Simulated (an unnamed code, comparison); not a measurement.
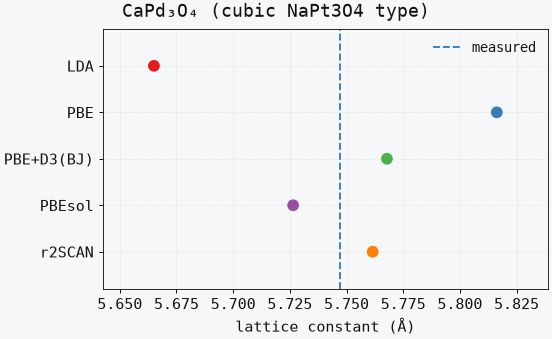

The plot gives the computed lattice constant a (Pm-3n, standard setting) by several levels of theory beside the measured value for CaPd₃O₄ (cubic NaPt3O4 type), space group Pm-3n (No. 223).

Method: density functional and related methods for the ideal system with static nuclei, beside a published experiment (unnamed code).

The measurement: diffraction, literature value; known compound from earlier work.

Settings: LDA: 420 eV, k mesh 6×6×6, own relaxed cell; PBE: 420 eV, k mesh 6×6×6, own relaxed cell; PBE+D3(BJ): 420 eV, k mesh 6×6×6, own relaxed cell; PBEsol: 420 eV, k mesh 6×6×6, own relaxed cell; r2SCAN: 500 eV, k mesh 6×6×6, own relaxed cell.

What is the measured value?

Answer. The measured value is 5.747 Å.

Which level comes nearest, and how far is each from the measurement?

Answer. Nearest: r2SCAN. From nearest to farthest: r2SCAN 5.762 (+0.3 %); PBEsol 5.726 (−0.4 %); PBE+D3(BJ) 5.768 (+0.4 %); PBE 5.816 (+1.2 %); LDA 5.665 (−1.4 %) (values in Å).

Caveats: measured value quoted from an earlier experiment; about the measurement: literature value quoted in a comparison table; about the measurement and the calculation: same cubic cell edge of the same phase; measured by diffraction, presumably at room temperature, against static nuclei.

Wall time of the runs with 16 atoms in the input, where recorded: PBE single point, 2.1 s; LDA cell relaxation, 16 s; PBE+D3(BJ) cell relaxation, 16 s; PBEsol cell relaxation, 16 s; PBE cell relaxation, 17 s; r2SCAN cell relaxation, 21 s. They ran on 4 threads of AMD EPYC 9R45 (Zen 5). Each time covers all that its run computed. The hosts were shared with other jobs. The unnamed code was a development build.
